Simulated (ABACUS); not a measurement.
## Single-point calculation at one volume of an equation of state of Ni (part 1 of 3)

- system: Ni (P6₃/mmc, 2 atoms in the cell)
- method: Kohn-Sham DFT of a periodic cell, PBE, PseudoDojo NC SR 0.4.1 PBE standard, spin-polarised (ABACUS 3.10.1)

The structure derives from a Materials Project entry. It belongs to a series of runs on one base structure; here: volume scaled by 0.94.

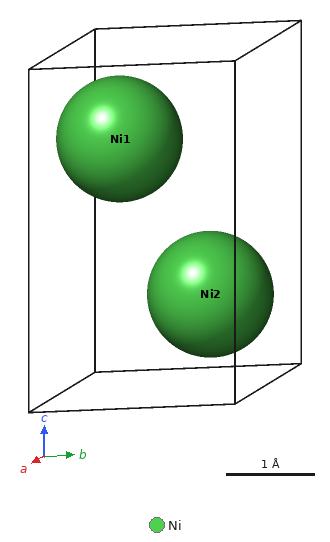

*The input geometry (spheres-only view of the cell of the calculation, seen slightly off an axis; atoms are numbered from 1 in the order of the input).*

## Key numbers

- outcome: converged
- space group (tolerance 0.01 Å): P6₃/mmc (194)
- electrons treated: 36
- free energy: −9122.9571 eV
- Fermi energy: 25.513 eV
- gap on the k-point mesh: none (metallic)
- net moment of the cell: 1.45 μB
- integrated absolute moment: 1.45 μB
- pressure: 68.04 GPa
- largest force (length of the vector): under 0.001 eV/Å
- hardware: 4 threads of AMD EPYC 7571, 16 GiB of memory available, shared host

## Notes

Settings noted for this run: volume scaled by 0.94. The settings depart from the standard set-up of this series, which can bear on the numbers. Points of doubt noted for this run: home made orbitals.

## The input
```
INPUT_PARAMETERS
suffix              Ni
calculation         scf
basis_type          lcao
pseudo_dir          ./
orbital_dir         ./
symmetry            1
dft_functional      pbe
ecutwfc             100
pseudo_rcut         10
nspin               2
nbands              20
ks_solver           genelpa
smearing_method     fd
smearing_sigma      0.00367493
scf_thr             1e-07
scf_nmax            100
mixing_type         broyden
mixing_beta         0.4
cal_force           1
cal_stress          1
out_mul             1
```

## File STRU
```
ATOMIC_SPECIES
Ni 58.6934 Ni.upf

NUMERICAL_ORBITAL
Ni_confined-atom_7au_2s1p1d.orb

LATTICE_CONSTANT
1.8897261246

LATTICE_VECTORS
2.3980492245 0.0000000000 0.0000000000
-1.1990246123 2.0767715480 0.0000000000
0.0000000000 0.0000000000 3.9896657190

ATOMIC_POSITIONS
Direct

Ni
0.0
2
0.6666666667 0.3333333333 0.7500000000 1 1 1 mag 1
0.3333333333 0.6666666667 0.2500000000 1 1 1 mag 1
```

## File KPT
```
K_POINTS
0
Gamma
12 12 7 0 0 0
```

Run as:
```bash
OMP_NUM_THREADS=1 mpirun -np 4 abacus > log
```

## Log
```
ABACUS v3.10.1

               Atomic-orbital Based Ab-initio Computation at UStc

 ------------------------------------------------------------------------------------

 READING GENERAL INFORMATION
                           global_out_dir = OUT.Ni/
                           global_in_card = INPUT
                               pseudo_dir = ./
                              orbital_dir = ./
                                    DSIZE = 4
                                    GSIZE = 1

 READING UNITCELL INFORMATION
                                    ntype = 1
                  lattice constant (Bohr) = 1.88973
              lattice constant (Angstrom) = 1

 READING ATOM TYPE 1
                               atom label = Ni
                      L=0, number of zeta = 2
                      L=1, number of zeta = 1
                      L=2, number of zeta = 1
             number of atom for this type = 2
               magnetization of element 1 = 1

                        TOTAL ATOM NUMBER = 2
DIRECT COORDINATES
    atom                   x                   y                   z     mag                  vx                  vy                  vz
taud_Ni1            0.6666666667        0.3333333333        0.7500000000  1.0000        0.0000000000        0.0000000000        0.0000000000
taud_Ni2            0.3333333333        0.6666666667        0.2500000000  1.0000        0.0000000000        0.0000000000        0.0000000000

                          Volume (Bohr^3) = 134.085
                             Volume (A^3) = 19.8693

 Lattice vectors: (Cartesian coordinate: in unit of a_0)
             +2.39805                  +0                  +0
             -1.19902            +2.07677                  +0
                   +0                  +0            +3.98967
 Reciprocal vectors: (Cartesian coordinate: in unit of 2 pi/a_0)
            +0.417006           +0.240758                  -0
                   -0           +0.481517                  -0
                   +0                  -0           +0.250648
 The esolver type has been set to : ksdft_lcao

                PAO radial cut off (Bohr) = 10

 Read in pseudopotential file is Ni.upf
                     pseudopotential type = NC
          exchange-correlation functional = PBE
                 nonlocal core correction = 1
                        valence electrons = 18
                                     lmax = 2
                           number of zeta = 4
                     number of projectors = 6
                           L of projector = 0
                           L of projector = 0
                           L of projector = 1
                           L of projector = 1
                           L of projector = 2
                           L of projector = 2
     initial pseudo atomic orbital number = 20
 The readin total magnetization is 2

 SETUP THE ELECTRONS NUMBER
            electron number of element Ni = 18
      total electron number of element Ni = 36
            AUTOSET number of electrons:  = 36
                           occupied bands = 18
                                   NLOCAL = 20
                                   NBANDS = 20
                                   NBANDS = 20
                                   NLOCAL = 20

%%%%%%%%%%%%%%%%%%%%%%%%%%%%%%%%%%%%%%%%%%%%%%%%%%%%%%%%%%%%%%%%%%%%%%%%%%%%%%%%%%%%%%%%%%%%%%%%%%%%%%%%%%
 Warning: the number of valence electrons in pseudopotential > 10 for Ni: [Ar] 3d8 4s2
 Pseudopotentials with additional electrons can yield (more) accurate outcomes, but may be less efficient.
 If you're confident that your chosen pseudopotential is appropriate, you can safely ignore this warning.
%%%%%%%%%%%%%%%%%%%%%%%%%%%%%%%%%%%%%%%%%%%%%%%%%%%%%%%%%%%%%%%%%%%%%%%%%%%%%%%%%%%%%%%%%%%%%%%%%%%%%%%%%%

 SETUP THE PLANE WAVE BASIS
 energy cutoff for charge/potential (unit:Ry) = 400
            fft grid for charge/potential = [ 30, 30, 48 ]
                        fft grid division = [ 5, 5, 4 ]
        big fft grid for charge/potential = [ 6, 6, 12 ]
                                     nbxx = 108
                                     nrxx = 10800

 SETUP PLANE WAVES FOR CHARGE/POTENTIAL
                    number of plane waves = 18041
                         number of sticks = 571

 PARALLEL PW FOR CHARGE/POTENTIAL
     PROC   COLUMNS(POT)             PW
        1            141           4511
        2            140           4510
        3            142           4510
        4            148           4510
 --------------- sum -------------------
        4            571          18041
                            number of |g| = 858
                                  max |g| = 36.1741
                                  min |g| = 0

----------- Double Check Mixing Parameters Begin ------------
mixing_type: broyden
mixing_beta: 0.4
mixing_gg0: 1
mixing_gg0_min: 0.1
mixing_beta_mag: 1.6
mixing_gg0_mag: 0
mixing_ndim: 8
----------- Double Check Mixing Parameters End ------------

 LATTICE VECTORS: (CARTESIAN COORDINATE: IN UNIT OF A0)
             +2.39805                  +0                  +0
             -1.19902            +2.07677                  +0
                   +0                  +0            +3.98967
                       right hand lattice = 1
                                   NORM_A = 2.39805
                                   NORM_B = 2.39805
                                   NORM_C = 3.98967
                           ALPHA (DEGREE) = 90
                           BETA  (DEGREE) = 90
                           GAMMA (DEGREE) = 120

 The lattice vectors have been changed (STRU_SIMPLE.cif)

(for optimal symmetric configuration:)
                             BRAVAIS TYPE = 4
                     BRAVAIS LATTICE NAME = 04. Hexagonal cell
                                    ibrav = 4
                                    IBRAV = 4
                                  BRAVAIS = HEXAGONAL CELL
                       LATTICE CONSTANT A = 2.39805
                                C/A RATIO = 1.66371
Original cell was already a primitive cell.
                        ROTATION MATRICES = 24
              PURE POINT GROUP OPERATIONS = 12
                   SPACE GROUP OPERATIONS = 24
                                       C2 = 3
                                       C3 = 2
                                       C4 = 0
                                       C6 = 0
                                       S1 = 3
                                       S3 = 0
                                       S4 = 0
                                       S6 = 2
                              POINT GROUP = D_3d
                                       C2 = 7
                                       C3 = 2
                                       C4 = 0
                                       C6 = 2
                                       S1 = 7
                                       S3 = 2
                                       S4 = 0
                                       S6 = 2
               POINT GROUP IN SPACE GROUP = D_6h

 SETUP K-POINTS
                                    nspin = 2
                   Input type of k points = Monkhorst-Pack(Gamma)
                                   nkstot = 1008
                       right hand lattice = 1
(for reciprocal lattice: )
                             BRAVAIS TYPE = 4
                     BRAVAIS LATTICE NAME = 04. Hexagonal cell
                                    ibrav = 4
                       right hand lattice = 1
(for k-lattice: )
                             BRAVAIS TYPE = 4
                     BRAVAIS LATTICE NAME = 04. Hexagonal cell
                                    ibrav = 4
                       right hand lattice = 1
                        ROTATION MATRICES = 24
                               nkstot_ibz = 76
K-POINTS REDUCTION ACCORDING TO SYMMETRY
     IBZ    DIRECT_X    DIRECT_Y    DIRECT_Z  WEIGHT  ibz2bz
       1  0.00000000  0.00000000  0.00000000  0.0010       0
       2 -0.08333333  0.08333333  0.00000000  0.0060       1
       3 -0.16666667  0.16666667  0.00000000  0.0060       2
       4 -0.25000000  0.25000000  0.00000000  0.0060       3
       5 -0.33333333  0.33333333  0.00000000  0.0060       4
       6 -0.41666667  0.41666667  0.00000000  0.0060       5
       7  0.50000000  0.50000000  0.00000000  0.0030       6
       8 -0.08333333  0.16666667  0.00000000  0.0060      13
       9 -0.16666667  0.25000000  0.00000000  0.0119      14
      10 -0.25000000  0.33333333  0.00000000  0.0119      15
      11 -0.33333333  0.41666667  0.00000000  0.0119      16
      12  0.50000000  0.41666667  0.00000000  0.0119      17
      13 -0.16666667  0.33333333  0.00000000  0.0060      26
      14 -0.25000000  0.41666667  0.00000000  0.0119      27
      15  0.50000000  0.33333333  0.00000000  0.0119      28
      16  0.41666667  0.41666667  0.00000000  0.0060      29
      17  0.50000000  0.25000000  0.00000000  0.0060      39
      18  0.41666667  0.33333333  0.00000000  0.0119      40
      19  0.33333333  0.33333333  0.00000000  0.0020      52
      20  0.00000000  0.00000000  0.14285714  0.0020     144
      21 -0.08333333  0.08333333  0.14285714  0.0119     145
      22 -0.16666667  0.16666667  0.14285714  0.0119     146
      23 -0.25000000  0.25000000  0.14285714  0.0119     147
      24 -0.33333333  0.33333333  0.14285714  0.0119     148
      25 -0.41666667  0.41666667  0.14285714  0.0119     149
      26  0.50000000  0.50000000  0.14285714  0.0060     150
      27 -0.08333333  0.16666667  0.14285714  0.0119     157
      28 -0.16666667  0.25000000  0.14285714  0.0238     158
      29 -0.25000000  0.33333333  0.14285714  0.0238     159
      30 -0.33333333  0.41666667  0.14285714  0.0238     160
[... 46 further k points ...]

                               nkstot now = 76
[... K-POINTS DIRECT COORDINATES: 76 rows ...]

           k-point number in this process = 76
       minimum distributed K point number = 76
[... stars of the k points ...]
                             nks(nspin=2) = 152
                          nkstot(nspin=2) = 152

[... K-POINTS CARTESIAN COORDINATES: 152 rows ...]

[... K-POINTS DIRECT COORDINATES: 152 rows ...]

 SETUP PLANE WAVES FOR WAVE FUNCTIONS
     energy cutoff for wavefunc (unit:Ry) = 100
              fft grid for wave functions = [ 30, 30, 48 ]
                    number of plane waves = 3369
                         number of sticks = 187

 PARALLEL PW FOR WAVE FUNCTIONS
     PROC   COLUMNS(POT)             PW
        1             46            840
        2             47            843
        3             47            843
        4             47            843
 --------------- sum -------------------
        4            187           3369

 SET NONLOCAL PSEUDOPOTENTIAL PROJECTORS
 max number of nonlocal projetors among all species is 6

 -------------------------------------------
 SELF-CONSISTENT
 -------------------------------------------

 SETUP SEARCHING RADIUS FOR PROGRAM TO SEARCH ADJACENT ATOMS
                  longest orb rcut (Bohr) = 7
   longest nonlocal projector rcut (Bohr) = 1.7
                     search radius (Bohr) = 17.4
              searching radius is (Bohr)) = 17.4
         searching radius unit is (Bohr)) = 1.89
                         PeriodicBoundary = 1
                        Radius(unit:lat0) = 9.21
                                   glayer = [ 6, 6, 4 ]
                             glayer_minus = [ 5, 5, 3 ]

Find the coordinate range of the input atom(unit:lat0).
                                  min_tau = [ -18, -9.69, -11 ]
                                  max_tau = [ 19.2, 11.8, 15 ]
                                BoxNumber = [ 11, 11, 7 ]

 SETUP EXTENDED REAL SPACE GRID FOR GRID INTEGRATION
                          real space grid = [ 30, 30, 48 ]
                 big cell numbers in grid = [ 6, 6, 12 ]
             meshcell numbers in big cell = [ 5, 5, 4 ]
                        extended fft grid = [ 11, 11, 12 ]
                dimension of extened grid = [ 29, 29, 37 ]
                            UnitCellTotal = 100
              Atom number in sub-FFT-grid = 2
    Local orbitals number in sub-FFT-grid = 20
                                ParaV.nnr = 11350
                                 init_chg = atomic

 LCAO ALGORITHM --------------- ION=   1  ELEC=   1--------------------------------
          total magnetism (Bohr mag/cell) = 1.15018
       absolute magnetism (Bohr mag/cell) = 1.1505
                        nelec for spin up = 18.5751
                      nelec for spin down = 17.4249

 Density error is 0.0774027523092
----------------------------------------------------------
     Energy           Rydberg                 eV
----------------------------------------------------------
 E_KohnSham     -670.5517051680      -9123.3239939013
 E_Harris       -654.1776476492      -8900.5435122650
 E_Fermi        1.5366274081         20.9068884528
----------------------------------------------------------

 LCAO ALGORITHM --------------- ION=   1  ELEC=   2--------------------------------
          total magnetism (Bohr mag/cell) = 1.01088
       absolute magnetism (Bohr mag/cell) = 1.01716
                        nelec for spin up = 18.5054
                      nelec for spin down = 17.4946

 Density error is 0.0348446699007
----------------------------------------------------------
     Energy           Rydberg                 eV
----------------------------------------------------------
 E_KohnSham     -670.5303857311      -9123.0339280815
 E_Harris       -663.0244287647      -9020.9101443950
 E_Fermi        1.7079421379         23.2377449302
----------------------------------------------------------

 LCAO ALGORITHM --------------- ION=   1  ELEC=   3--------------------------------
          total magnetism (Bohr mag/cell) = 1.2245
       absolute magnetism (Bohr mag/cell) = 1.22501
                        nelec for spin up = 18.6122
                      nelec for spin down = 17.3878

 Density error is 0.0158950510753
----------------------------------------------------------
     Energy           Rydberg                 eV
----------------------------------------------------------
 E_KohnSham     -670.5215118494      -9122.9131927257
 E_Harris       -667.0463522933      -9075.6312213036
 E_Fermi        1.7978976974         24.4616531061
----------------------------------------------------------

 LCAO ALGORITHM --------------- ION=   1  ELEC=   4--------------------------------
          total magnetism (Bohr mag/cell) = 1.39939
       absolute magnetism (Bohr mag/cell) = 1.39967
                        nelec for spin up = 18.6997
                      nelec for spin down = 17.3003

 Density error is 0.00304721464387
----------------------------------------------------------
     Energy           Rydberg                 eV
----------------------------------------------------------
 E_KohnSham     -670.5246491251      -9122.9558775525
 E_Harris       -670.0640193329      -9116.6886877096
 E_Fermi        1.8646010007         25.3691981058
----------------------------------------------------------

 LCAO ALGORITHM --------------- ION=   1  ELEC=   5--------------------------------
          total magnetism (Bohr mag/cell) = 1.44173
       absolute magnetism (Bohr mag/cell) = 1.44185
                        nelec for spin up = 18.7209
                      nelec for spin down = 17.2791

 Density error is 0.00102616667206
----------------------------------------------------------
     Energy           Rydberg                 eV
----------------------------------------------------------
 E_KohnSham     -670.5247319184      -9122.9570040127
 E_Harris       -670.4585348237      -9122.0563463339
 E_Fermi        1.8736351012         25.4921133491
----------------------------------------------------------

 LCAO ALGORITHM --------------- ION=   1  ELEC=   6--------------------------------
          total magnetism (Bohr mag/cell) = 1.45164
       absolute magnetism (Bohr mag/cell) = 1.45173
                        nelec for spin up = 18.7258
                      nelec for spin down = 17.2742

 Density error is 0.000456584955469
----------------------------------------------------------
     Energy           Rydberg                 eV
----------------------------------------------------------
 E_KohnSham     -670.5247365822      -9122.9570674663
 E_Harris       -670.5046729344      -9122.6840875346
 E_Fermi        1.8747828018         25.5077286163
```
